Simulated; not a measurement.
This input was run:

```yaml
crystal:
  lattice:
    - [3.81369522, 0.0, 0.0]
    - [0.0, 3.81369522, 0.0]
    - [0.0, 0.0, 4.8869133]
  atoms:
    - { symbol: Sn, position: [0.5, 0.0, 0.76462614] }
    - { symbol: Sn, position: [0.0, 0.5, 0.23537386] }
    - { symbol: O, position: [0.0, 0.0, 0.0] }
    - { symbol: O, position: [0.5, 0.5, 0.0] }
hamiltonian:
  xc: pbe
  pseudopotentials: { kind: paw }
kpoints:
  mp_grid: { grid: [7, 7, 6] }
  band_path:
    path:
      - [[0.0, 0.0, 0.0], [0.0, 0.5, 0.0], [0.5, 0.5, 0.0], [0.0, 0.0, 0.0], [0.0, 0.0, 0.5], [0.0, 0.5, 0.5], [0.5, 0.5, 0.5], [0.0, 0.0, 0.5]]
      - [[0.0, 0.5, 0.0], [0.0, 0.5, 0.5]]
      - [[0.5, 0.5, 0.0], [0.5, 0.5, 0.5]]
    npoints: 14
scf:
  occupations: { method: fermi_dirac, width: 0.05 }
  n_extra_bands: 10
output:
  forces: true
  stress: true
  eigenvalues: true
  fatbands: false
```

System: SnO, space group P4/nmm, 4 atoms in the cell.

PBE, built-in PAW, no spin polarisation, no spin-orbit coupling, 7×7×6 k mesh, 420 eV cutoff, Fermi-Dirac smearing of 0.05 eV.

Predict the main features of the band structure. The path is Γ–X–M–Γ–Z–R–A–Z|X–R|M–A.

A semiconductor. The gap along this path is 0.14 eV and indirect, from the valence-band top between Γ and X to the conduction-band bottom at M; the smallest direct gap is 2.04 eV, between Γ and Z. The top valence band spans 2.7 eV and the lowest conduction band 3.0 eV. The direct gaps are 2.08 eV at Γ, 2.04 eV at M and 3.95 eV at Z.

LDA, GGA and most meta-GGA functionals understate gaps. The cell is at 4 GPa in this functional. The usual form of SnO is litharge (tetragonal).

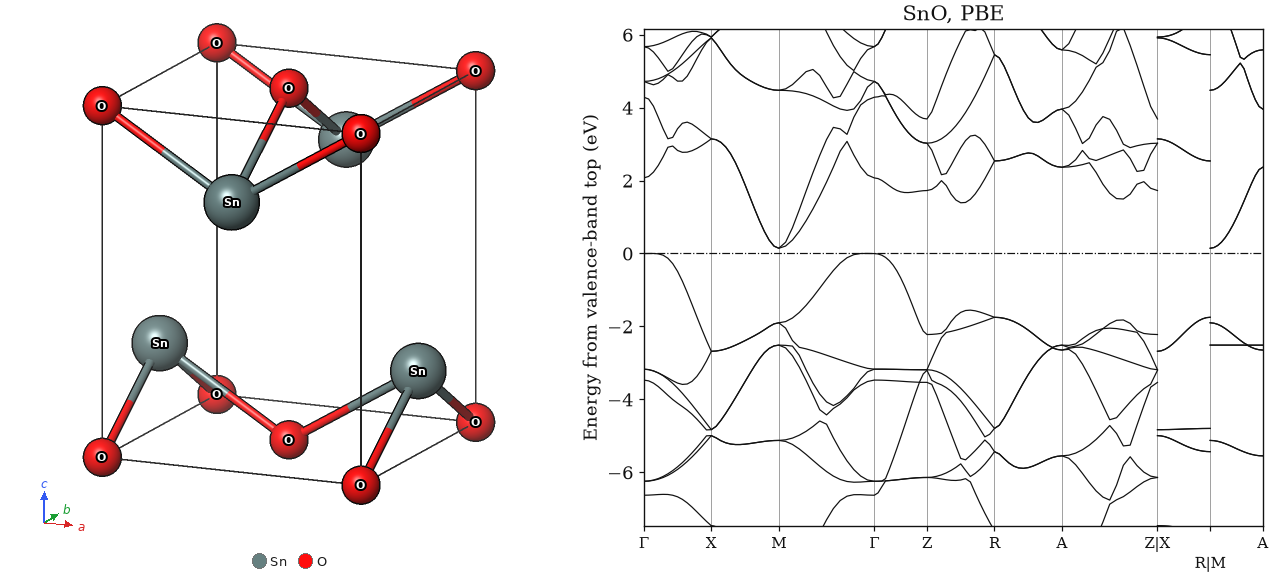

Band structure, beside the structure. Energies are counted from the top of the valence band.

Run time: the PBE band structure behind this (4 atoms in its input) took 3.5 s on 2 threads of Intel Xeon Platinum 8488C (Sapphire Rapids), with a peak memory of 0.44 GiB. Launch command: `dft run input.yaml --threads 2 --pin off --max-ram 5632MiB --backend cpu --events-out ev --progress --plain --runs-dir out`. The host was shared with other jobs. The program was a development build.
